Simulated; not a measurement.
## Two runs on Au

System: Au (Fm-3m, 1 atom in the cell).
Method of the first run: DFT, LDA, PAW with the program's default frozen-core files, scalar-relativistic, no spin polarisation.

The structure derives from an entry of the Crystallography Open Database. Text and figures count atoms from 1; the logs count them from 0 in places.

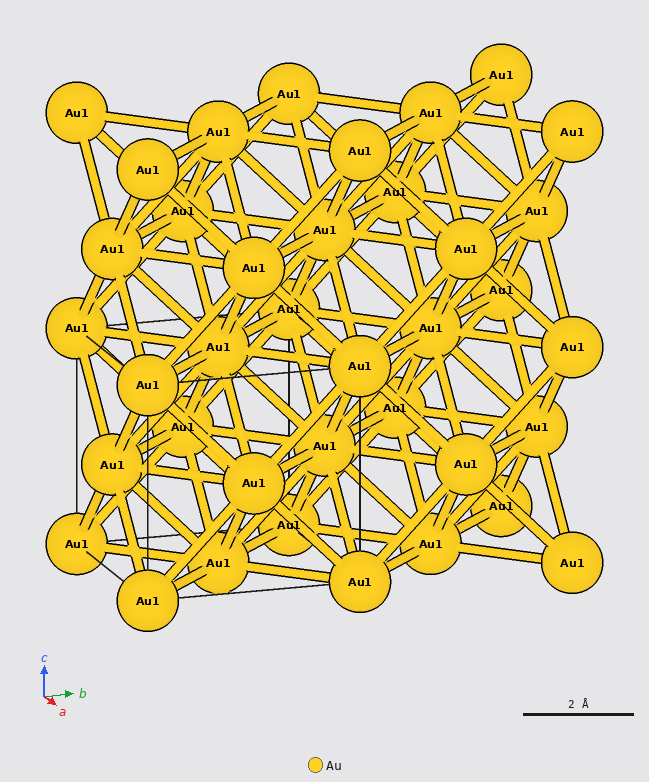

Figure 1. The structure (ball-and-stick view of the cell 4 times as large as that of the calculation, set on its symmetry axes, repeated 1 × 2 × 2, seen slightly off an axis; atoms are numbered from 1 in the order of the input). Near neighbours in the crystal (not all of them lie inside the picture): Au has 12 Au at 2.89 Å.

**Input file, the first run**
```yaml
crystal:
  lattice:
    - [0.0, 2.0455, 2.0455]
    - [2.0455, 0.0, 2.0455]
    - [2.0455, 2.0455, 0.0]
  atoms:
    - { symbol: Au, position: [0.0, 0.0, 0.0] }
kpoints:
  mp_grid: { grid: [14, 14, 14] }
  band_path:
    path:
      - [0.0, 0.0, 0.0]
      - [0.5, 0.0, 0.5]
      - [0.625, 0.25, 0.625]
      - [0.375, 0.375, 0.75]
      - [0.0, 0.0, 0.0]
      - [0.5, 0.5, 0.5]
      - [0.5, 0.25, 0.75]
      - [0.5, 0.0, 0.5]
    npoints: 5
scf:
  occupations: { method: fermi_dirac, width: 0.08 }
hamiltonian:
  xc: lda
  pseudopotentials: { kind: paw }
output:
  forces: true
  stress: true
  eigenvalues: true
  efg: { contact_densities: true }
  write_density: true
  write_potential: true
  elf: true
  volumetric_format: npy
```

Launched with:
```bash
dft run input.yaml --threads 1 --pin off --max-ram 2048MiB --backend cpu --events-out ev --progress --plain --runs-dir out
```

Hardware: 1 thread of Arm Neoverse V1, 24 GiB of memory available, shared host.

**Output, shortened to warnings, some set-up lines, iterations and results (the first run)**
```
Basis set: ecut = 420 eV, 331 PW (Γ)
Symmetry: 48 space group operations
k-points: 104 of 2744
Initial density: superposition of atomic densities (neutral atoms: chi_scale 0, normalization atom), corrected by the library's trained network
[...]
SCF iter   1: F=—  HF=-12864.947233 eV  |F-HF|=—  |Δ(HF+E_count)|=         —  Δρ=8.19e-3  dr2=7.47e-3  ethr=1.77e-3  ⟨swp⟩=4.7  Hψ=7335  notcnv=0
SCF iter   2: F=—  HF=-12864.945458 eV  |F-HF|=—  |Δ(HF+E_count)|=   1.78e-3  Δρ=3.91e-3  dr2=1.42e-3  ethr=3.93e-5  ⟨swp⟩=1.0  Hψ=2288  notcnv=0
SCF iter   3: F=—  HF=-12864.944963 eV  |F-HF|=—  |Δ(HF+E_count)|=   4.95e-4  Δρ=3.74e-4  dr2=5.90e-6  ethr=7.45e-6  ⟨swp⟩=2.6  Hψ=2003  notcnv=0
SCF iter   4: F=—  HF=-12864.944970 eV  |F-HF|=—  |Δ(HF+E_count)|=   7.03e-6  Δρ=5.70e-5  dr2=5.41e-7  ethr=3.11e-8  ⟨swp⟩=2.1  Hψ=2093  notcnv=0
SCF iter   5: F=-12864.944970 eV  HF=-12864.944970 eV  |F-HF|=2.30e-9  |Δ(HF+E_count)|=   2.56e-8  Δρ=6.42e-6  dr2=3.61e-9  ethr=2.85e-9  ⟨swp⟩=2.0  Hψ=2389  notcnv=0
SCF iter   6: F=-12864.944970 eV  HF=-12864.944970 eV  |F-HF|=7.28e-12  |Δ(HF+E_count)|=  6.37e-10  Δρ=2.68e-7  dr2=5.09e-12  ethr=1.90e-11  ⟨swp⟩=4.9  Hψ=7115  notcnv=0
SCF 1 converged in 6 iterations: F = -12864.944970 eV  dr2 = 5.09e-12
NSCF: frozen V_eff on 36 k-points
SCF converged after 6 iterations
Free energy (F): -12864.944970 eV
Harris-Foulkes:  -12864.944970 eV  (|F-HF|=7.28e-12)
Internal energy: -12864.938109 eV  (E = F + TS)
E sigma→0 (E₀):  -12864.941539 eV
Entropy (-TS):   -0.006862 eV (-6.862 meV/atom)
Fermi energy:    20.082592 eV
--- Per-component energies (eV) ---
  E_band       = -216.409655
  E_kinetic    = 604.771859
  E_local      = -1716.729858  (includes V_loc(G=0)·N_el)
  E_nonlocal   = 81.389300
  E_hartree    = 728.040223
  E_xc         = -226.621274
  E_vxc        = -274.895503  (∫ρ·V_xc dr)
  E_paw        = -9423.410891  (= ΣΔE_a)
  E_vpaw       = -367.027341  (= ΣTr[D̂ρ^β])
  E_aug_tail   = 0.001334  (compensation charges beyond the density's cutoff)
  E_ewald      = -2912.901519
  E_core_change = 0.522718  (= ΣΔE_core)
  E_smearing   = -0.006862  (= −TS)
  E_closure    = -0.000000  (closes the sum)
  Σ components = -12864.944970   (vs F -12864.944970, Δ=0.00e0)
--- Forces (eV/Å), atoms counted from 1 ---
  atom   1  Au    -0.00000000     0.00000000     0.00000000
  max |Σ_I F_I| component: 1.64e-31 eV/Å
--- Stress (GPa, compression-positive) ---
       -5.679476       0.000000      -0.000000
        0.000000      -5.679476      -0.000000
        0.000000       0.000000      -5.679476
  P = ⅓ Tr σ = -5.6795 GPa (-56.795 kbar)
--- PAW observables at the nuclei: V_zz in 10²¹ V/m², potentials from the cell's mean, atoms counted from 1 ---
  atom   1  Au V_zz =    +0.000000   η = 0.0000   by run symmetry: forbidden
            electrostatic potential = -16463.086632 V   contact ρ = 13028693.627010 e/Å³
```

The input of the second run differs as follows (lines with − go, lines with + come):
```diff
-  xc: lda
+  xc: pbesol
```

How does the second run compare with the first run?

The total energies belong to different methods, so their difference says nothing on which is more stable or more accurate. The pressure goes from −5.68 to −1.03 GPa. The functional changes from LDA to PBEsol. Along LDA, PBEsol, PBE and RPBE the binding weakens and the preferred volume grows, so the same cell is under more pressure with the later ones. The number of SCF iterations is the same.

**Output, shortened to warnings, some set-up lines, iterations and results (the second run)**
```
Basis set: ecut = 420 eV, 331 PW (Γ), exchange–correlation on 40×40×40 points (8 copies of the dense FFT grid, shifted against one another)
Symmetry: 48 space group operations
k-points: 104 of 2744
Initial density: superposition of atomic densities (neutral atoms: chi_scale 0, normalization atom), corrected by the library's trained network
[...]
SCF iter   1: F=—  HF=-13007.101839 eV  |F-HF|=—  |Δ(HF+E_count)|=         —  Δρ=6.37e-3  dr2=6.50e-3  ethr=1.77e-3  ⟨swp⟩=4.7  Hψ=7329  notcnv=0
SCF iter   2: F=—  HF=-13007.100362 eV  |F-HF|=—  |Δ(HF+E_count)|=   1.48e-3  Δρ=2.77e-3  dr2=1.15e-3  ethr=3.42e-5  ⟨swp⟩=1.0  Hψ=2289  notcnv=0
SCF iter   3: F=—  HF=-13007.100039 eV  |F-HF|=—  |Δ(HF+E_count)|=   3.24e-4  Δρ=4.12e-4  dr2=1.10e-5  ethr=6.06e-6  ⟨swp⟩=2.1  Hψ=1936  notcnv=0
SCF iter   4: F=—  HF=-13007.100040 eV  |F-HF|=—  |Δ(HF+E_count)|=   1.09e-6  Δρ=4.63e-5  dr2=1.97e-7  ethr=5.79e-8  ⟨swp⟩=2.1  Hψ=2075  notcnv=0
SCF iter   5: F=-13007.100040 eV  HF=-13007.100040 eV  |F-HF|=7.82e-11  |Δ(HF+E_count)|=   1.08e-7  Δρ=2.92e-6  dr2=4.54e-10  ethr=1.04e-9  ⟨swp⟩=2.3  Hψ=2339  notcnv=0
SCF iter   6: F=-13007.100040 eV  HF=-13007.100040 eV  |F-HF|=6.18e-11  |Δ(HF+E_count)|=  3.46e-10  Δρ=7.13e-7  dr2=7.44e-11  ethr=2.39e-12  ⟨swp⟩=4.6  Hψ=7009  notcnv=0
SCF 1 converged in 6 iterations: F = -13007.100040 eV  dr2 = 7.44e-11
NSCF: frozen V_eff on 36 k-points
SCF converged after 6 iterations
Free energy (F): -13007.100040 eV
Harris-Foulkes:  -13007.100040 eV  (|F-HF|=6.18e-11)
Internal energy: -13007.093254 eV  (E = F + TS)
E sigma→0 (E₀):  -13007.096647 eV
Entropy (-TS):   -0.006786 eV (-6.786 meV/atom)
Fermi energy:    20.287253 eV
--- Per-component energies (eV) ---
  E_band       = -212.326293
  E_kinetic    = 604.510879
  E_local      = -1712.460451  (includes V_loc(G=0)·N_el)
  E_nonlocal   = 77.647100
  E_hartree    = 728.046071
  E_xc         = -226.540187
  E_vxc        = -274.552419  (∫ρ·V_xc dr)
  E_paw        = -9565.706048  (= ΣΔE_a)
  E_vpaw       = -363.565431  (= ΣTr[D̂ρ^β])
  E_aug_tail   = 0.001422  (compensation charges beyond the density's cutoff)
  E_ewald      = -2912.901519
  E_core_change = 0.309479  (= ΣΔE_core)
  E_smearing   = -0.006786  (= −TS)
  E_closure    = -0.000000  (closes the sum)
  Σ components = -13007.100040   (vs F -13007.100040, Δ=0.00e0)
--- Forces (eV/Å), atoms counted from 1 ---
  atom   1  Au    -0.00000000     0.00000000    -0.00000000
  max |Σ_I F_I| component: 1.48e-31 eV/Å
--- Stress (GPa, compression-positive) ---
       -1.026125      -0.000000      -0.000000
       -0.000000      -1.026125      -0.000000
       -0.000000      -0.000000      -1.026125
  P = ⅓ Tr σ = -1.0261 GPa (-10.261 kbar)
--- PAW observables at the nuclei: V_zz in 10²¹ V/m², potentials from the cell's mean, atoms counted from 1 ---
  atom   1  Au V_zz =    -0.000000   η = 0.0000   by run symmetry: forbidden
            electrostatic potential = -16462.941167 V   contact ρ = 13062096.247542 e/Å³
```

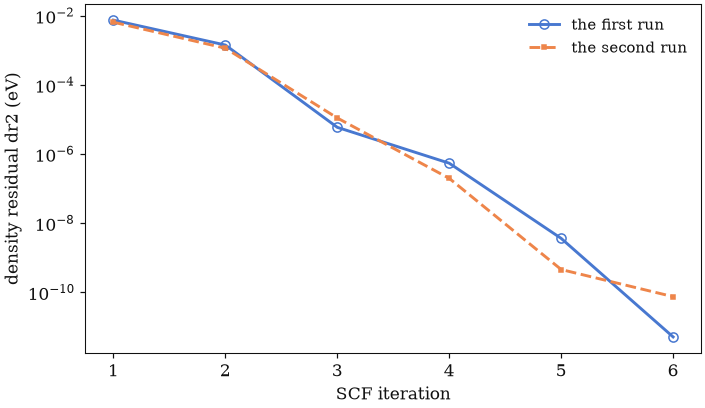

Figure 2. Convergence of the two runs: density residual dr2 against the SCF iteration. The first run takes 6 iterations in all, and the second run takes 6.

**The two runs side by side**

```tsv
quantity	the first run	the second run
outcome	converged	converged
free energy per atom (eV)	−12864.9450	−13007.1000
energy per atom, smearing taken to zero (eV)	−12864.9415	−13007.0966
pressure (GPa)	−5.68	−1.03
largest force (eV/Å)	0.000	0.000
SCF iterations	6	6
irreducible k-points	104	104
plane waves at Γ	331	331
wall time (shared host)	3.1 s	3.3 s
```

For both runs: Warnings: the field gradients leave out spin–orbit coupling. Spin–orbit coupling is left out, which matters for Au. For the first run: The cell is under a tension of 5.7 GPa at this level, so it is not at its volume of zero pressure.
